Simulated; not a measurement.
## Single-point calculation, with input and output: Mo$_{4}$BSe$_{8}$Cl$_{3}$ (part 1 of 2)

System: Mo$_{4}$BSe$_{8}$Cl$_{3}$ (slab, 16 atoms in the cell).
Method: DFT PBE+D3(BJ), scalar-relativistic, plane waves, PAW, no spin polarisation.

The structure derives from an entry of the Crystallography Open Database. It belongs to a series of runs on one base structure; here: the whole at its places in the relaxed adsorbed structure.

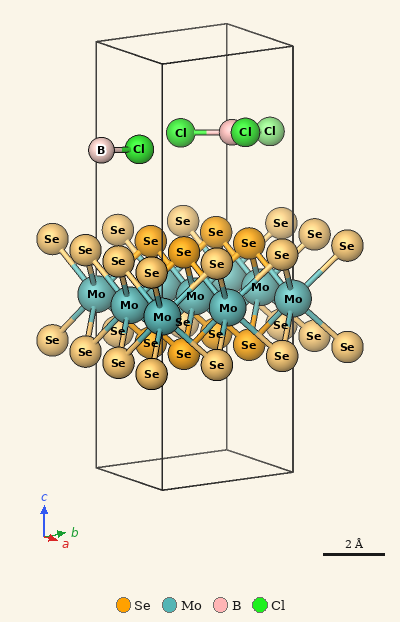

Figure 1. The structure (ball-and-stick view of the cell of the calculation, with the vacuum cut short, seen slightly off an axis; neighbours outside the cell are drawn fainter). An atom can appear more than once, as a periodic image.

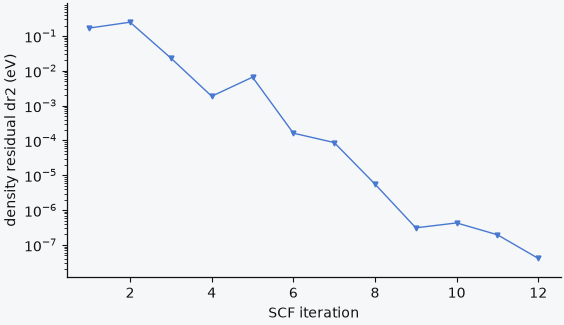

Figure 2. Convergence of the self-consistent field: density residual dr2 against the SCF iteration. The residual comes down, with one marked jump up, by a factor of about 4, at step 5.

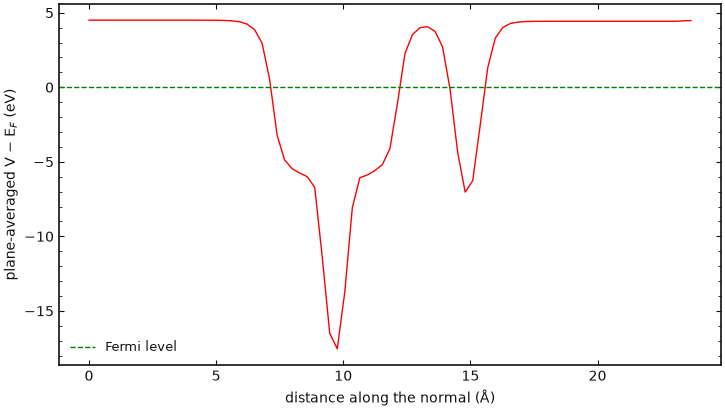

Figure 3. Plane average of the electrostatic potential energy of an electron across the cell, from the Fermi level. The vacuum level lies 4.43 eV above the Fermi level on the upper side and 4.50 eV on the lower.

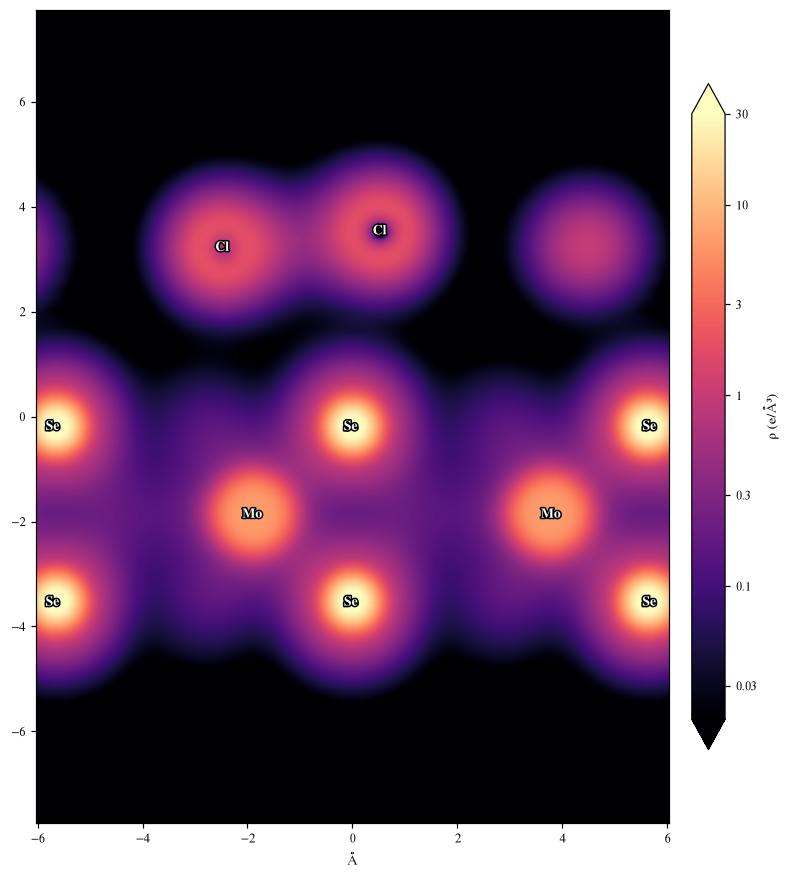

Figure 4. Valence charge density (pseudo) on the (110) plane of the calculation cell, a cut from vacuum to vacuum. Atoms in the plane: Se, Mo and Cl. Mo–Se (2.53 Å): ρ is about 0.53 e/Å³ halfway. The density dies away to nearly zero in the vacuum. The plotted fields are those of the smooth pseudo-waves, so they aren't physical inside the PAW spheres.

The input and output of the run follow.

### Input
```yaml
crystal:
  lattice:
    - [6.5653716372, 0.0, 0.0]
    - [-3.2826858186, 5.6857786231, 0.0]
    - [0.0, 0.0, 23.9665934556]
  atoms:
    - { symbol: Se, position: [0.6666666667, 0.3333333333, 0.3337979599] }
    - { symbol: Se, position: [0.6666666667, 0.8333333333, 0.3337979599] }
    - { symbol: Se, position: [0.1666666667, 0.3333333333, 0.3337979599] }
    - { symbol: Se, position: [0.1666666667, 0.8333333333, 0.3337979599] }
    - { symbol: Mo, position: [0.4998671811, 0.4999560979, 0.403674779] }
    - { symbol: Mo, position: [0.4998280484, 0.0003084923, 0.4037167089] }
    - { symbol: Mo, position: [0.0001815418, 0.5000493206, 0.4037014788] }
    - { symbol: Mo, position: [-7.18818e-05, -2.13784e-05, 0.4036685858] }
    - { symbol: Se, position: [0.6671413865, 0.3340781965, 0.4735677862] }
    - { symbol: Se, position: [0.6662428768, 0.8334633303, 0.473452353] }
    - { symbol: Se, position: [0.1665676708, 0.3328381114, 0.4735746624] }
    - { symbol: Se, position: [0.1663100485, 0.8333177276, 0.473606498] }
    - { symbol: B, position: [0.4572432887, 0.8084585793, 0.6208932127] }
    - { symbol: Cl, position: [0.4829039866, 1.085665352, 0.6159099607] }
    - { symbol: Cl, position: [0.1795767538, 0.5559075154, 0.6177384639] }
    - { symbol: Cl, position: [0.7085777307, 0.7837795864, 0.6290153214] }
basis:
  ecutwfc: 420
kpoints:
  mp_grid: { grid: [3, 3, 1] }
hamiltonian:
  xc: pbe
  dispersion: d3bj
scf:
  occupations: { method: gaussian, width: 0.05 }
output:
  forces: true
  eigenvalues: true
  write_density: true
  volumetric_format: npy
efield:
  axis: 3
  dipole_correction: true
  ramp_width: 0.04
```

Launch command:
```bash
dft run input.yaml --threads 4 --pin off --max-ram 10240MiB --backend cpu --events-out ev --progress --plain --runs-dir out
```

### What the program printed
```
Engine: dft, aarch64-unknown-linux-gnu
Pseudopotentials: kind: paw
Pseudopotential: Se, paw, valence charge 16, recommended cutoff 420 eV (normal), Se.paw
Pseudopotential: Mo, paw, valence charge 14, recommended cutoff 420 eV (normal), Mo.paw
Pseudopotential: B, paw, valence charge 3, recommended cutoff 420 eV (normal), B.paw
Pseudopotential: Cl, paw, valence charge 7, recommended cutoff 420 eV (normal), Cl.paw
Functional definition: PBE
  parameter kappa = 0.804
  parameter beta = 0.06672455060314922
  exchange = pbe_x(kappa = kappa, mu = beta*pi^2/3)
  correlation = pbe_c(beta = beta)
Crystal: 16 atoms, lattice volume = 894.655 Å³
Basis set: ecut = 420 eV, 17409 PW (Γ), exchange–correlation on 90×90×324 points (8 copies of the dense FFT grid, shifted against one another)
Bands: 125, of which v1, the nominal top of the filled ones, is band 104 counted from 1 (103 counted from 0)
Symmetry: 1 space group operations
Space group: P1 (ITA 1), of the structure as read, at distance tolerance 9.6e-5 Å
k-points: 5 of 9 (time reversal used)
Non-local potential: Se, projectors of the file, l = 0: 2, l = 1: 2, l = 2: 3, l = 3: 1
Non-local potential: Mo, projectors of the file, l = 0: 3, l = 1: 2, l = 2: 2, l = 3: 1
Non-local potential: B, projectors of the file, l = 0: 2, l = 1: 2, l = 2: 1
Non-local potential: Cl, projectors of the file, l = 0: 2, l = 1: 2, l = 2: 2
PAW form: soft (Blöchl's): semilocal exchange-correlation on the pseudo side does not see the compensation charge
PAW one-centre angular grid: Se, 590 points (default); XC on 64 Gauss nodes
PAW one-centre angular grid: Mo, 590 points (default); XC on 64 Gauss nodes
PAW one-centre angular grid: B, 110 points (default); XC on 64 Gauss nodes
PAW one-centre angular grid: Cl, 110 points (default); XC on 64 Gauss nodes
Initial density: superposition of atomic densities (neutral atoms: chi_scale 0, normalization atom), corrected by the library's trained network
Initial wavefunctions: pseudopotential atomic-orbital guess
Functional: x = pbe(κ = 0.804, μ = 0.2195149727645171), c = pbe(β = 0.06672455060314922)
SCF iter   1: F=—  HF=-66987.886269 eV  |F-HF|=—  |Δ(HF+E_count)|=         —  Δρ=2.78e-3  dr2=1.69e-1  ethr=1.77e-3  p=-0.147 e·Å  D=-2.96e-2 V/Å  ΔV_dip=0.71 eV  dr2_dipole=6.39e-2  V_vac-E_F(+/−)=5.04/4.33 eV  ⟨swp⟩=7.8  Hψ=2568  notcnv=0  defer=5
efield: sawtooth ramp at fractional position 0.9614 (placed from the atoms, in the widest stretch of the axis that holds none; the zero of the levels goes with the place), width 0.0400; the density the first Hamiltonian is built on has a dipole p = -0.147 e·Å; the dipole correction subtracts the counter field D = -2.96e-2 V/Å, which shifts the + side's vacuum level by +0.71 eV against the − side's; the planar-averaged density in the ramp window peaks in size at 9.3e-6 e/Å³
preconditioner: auto → Resta (q_TF=auto, 2.139 Å⁻¹)  ε∞=2.9  [insulator: Δε(μ)=1.560 eV  Ē_g=8.772 eV  σ=0.050 eV  W_gap=1.00  n_scr=136 (ndim 8)  ℏωp=12.2 eV  f_vac=0.611  D(μ)=0.00/eV (n_scr^D=0)  ε∞_Penn≈2.9  vacuum switching on, ρ_ref=5.6e-3 e/Å³]
SCF iter   2: F=—  HF=-66987.897705 eV  |F-HF|=—  |Δ(HF+E_count)|=   1.14e-2  Δρ=2.28e-3  dr2=2.49e-1  ethr=8.12e-5  p=-0.005 e·Å  D=-1.00e-3 V/Å  ΔV_dip=0.02 eV  dr2_dipole=3.26e-2  V_vac-E_F(+/−)=4.61/4.59 eV  ⟨swp⟩=2.2  Hψ=908  notcnv=0  defer=79
SCF iter   3: F=—  HF=-66987.878422 eV  |F-HF|=—  |Δ(HF+E_count)|=   1.93e-2  Δρ=1.14e-3  dr2=2.32e-2  ethr=8.12e-5  p=-0.057 e·Å  D=-1.15e-2 V/Å  ΔV_dip=0.27 eV  dr2_dipole=9.04e-3  V_vac-E_F(+/−)=4.72/4.44 eV  ⟨swp⟩=2.6  Hψ=739  notcnv=0  defer=79
SCF iter   4: F=—  HF=-66987.877913 eV  |F-HF|=—  |Δ(HF+E_count)|=   5.09e-4  Δρ=3.09e-4  dr2=1.86e-3  ethr=1.12e-5  p=-0.004 e·Å  D=-8.61e-4 V/Å  ΔV_dip=0.02 eV  dr2_dipole=2.04e-4  V_vac-E_F(+/−)=4.52/4.49 eV  ⟨swp⟩=2.0  Hψ=745  notcnv=0  defer=79
SCF iter   5: F=—  HF=-66987.878411 eV  |F-HF|=—  |Δ(HF+E_count)|=   4.98e-4  Δρ=5.09e-4  dr2=6.58e-3  ethr=8.96e-7  p=0.010 e·Å  D=2.04e-3 V/Å  ΔV_dip=-0.05 eV  dr2_dipole=1.50e-5  V_vac-E_F(+/−)=4.45/4.50 eV  ⟨swp⟩=2.4  Hψ=1003  notcnv=0  defer=74
SCF iter   6: F=—  HF=-66987.877855 eV  |F-HF|=—  |Δ(HF+E_count)|=   5.57e-4  Δρ=9.09e-5  dr2=1.62e-4  ethr=8.96e-7  p=0.013 e·Å  D=2.65e-3 V/Å  ΔV_dip=-0.06 eV  dr2_dipole=1.06e-5  V_vac-E_F(+/−)=4.44/4.50 eV  ⟨swp⟩=2.0  Hψ=721  notcnv=0  defer=74
SCF iter   7: F=—  HF=-66987.877880 eV  |F-HF|=—  |Δ(HF+E_count)|=   2.48e-5  Δρ=6.20e-5  dr2=8.72e-5  ethr=7.81e-8  p=0.015 e·Å  D=3.09e-3 V/Å  ΔV_dip=-0.07 eV  dr2_dipole=2.31e-7  V_vac-E_F(+/−)=4.43/4.50 eV  ⟨swp⟩=2.0  Hψ=736  notcnv=0  defer=74
SCF iter   8: F=—  HF=-66987.877889 eV  |F-HF|=—  |Δ(HF+E_count)|=   9.31e-6  Δρ=2.19e-5  dr2=5.58e-6  ethr=4.19e-8  p=0.016 e·Å  D=3.19e-3 V/Å  ΔV_dip=-0.08 eV  dr2_dipole=3.94e-9  V_vac-E_F(+/−)=4.43/4.50 eV  ⟨swp⟩=2.0  Hψ=712  notcnv=0  defer=74
SCF iter   9: F=—  HF=-66987.877891 eV  |F-HF|=—  |Δ(HF+E_count)|=   2.39e-6  Δρ=6.66e-6  dr2=3.10e-7  ethr=2.68e-9  p=0.016 e·Å  D=3.21e-3 V/Å  ΔV_dip=-0.08 eV  dr2_dipole=1.83e-9  V_vac-E_F(+/−)=4.43/4.50 eV  ⟨swp⟩=2.8  Hψ=772  notcnv=0  defer=74
SCF iter  10: F=—  HF=-66987.877892 eV  |F-HF|=—  |Δ(HF+E_count)|=   4.64e-7  Δρ=4.54e-6  dr2=4.29e-7  ethr=4.81e-11  p=0.016 e·Å  D=3.20e-3 V/Å  ΔV_dip=-0.08 eV  dr2_dipole=3.42e-10  V_vac-E_F(+/−)=4.43/4.50 eV  ⟨swp⟩=17.4  Hψ=3253  notcnv=0
SCF iter  11: F=—  HF=-66987.877892 eV  |F-HF|=—  |Δ(HF+E_count)|=   3.98e-8  Δρ=2.95e-6  dr2=1.96e-7  ethr=1.49e-10  p=0.016 e·Å  D=3.20e-3 V/Å  ΔV_dip=-0.08 eV  dr2_dipole=1.12e-9  V_vac-E_F(+/−)=4.43/4.50 eV  ⟨swp⟩=2.0  Hψ=720  notcnv=0
SCF iter  12: F=-66987.877892 eV  HF=-66987.877892 eV  |F-HF|=1.61e-8  |Δ(HF+E_count)|=   1.68e-8  Δρ=1.37e-6  dr2=4.10e-8  ethr=4.81e-11  p=0.016 e·Å  D=3.20e-3 V/Å  ΔV_dip=-0.08 eV  dr2_dipole=1.61e-9  V_vac-E_F(+/−)=4.43/4.50 eV  ⟨swp⟩=6.8  Hψ=1933  notcnv=0
SCF 1 converged in 12 iterations: F = -66987.877892 eV  dr2 = 4.10e-8
  greatest PAW one-centre occupation: 1.000 electrons in one spin orbital (limit 2), on the Se atom at site 9 (counted from 0), in its partial waves of l = 2
SCF converged after 12 iterations
Free energy (F): -66987.877892 eV
Harris-Foulkes:  -66987.877892 eV  (|F-HF|=1.61e-8)
Internal energy: -66987.877892 eV  (E = F + TS)
E sigma→0 (E₀):  -66987.877892 eV
Fermi energy:    1.067218 eV
Dipole field:    D = 0.003173 V/Å  (p = 0.015688 e·Å, saw-weighted, corrected)
Work function:   Φ+ = 4.4258 eV   Φ− = 4.5019 eV
Levels:          The Fermi level and band energies are counted from a zero that moves with the ramp; work functions are not
```

The PBE+D3(BJ) single point behind this (16 atoms in its input) took 29 s of wall time on 4 threads of Arm Neoverse V1, with a peak memory of 2.4 GiB. The host was shared, and the program was a development build.
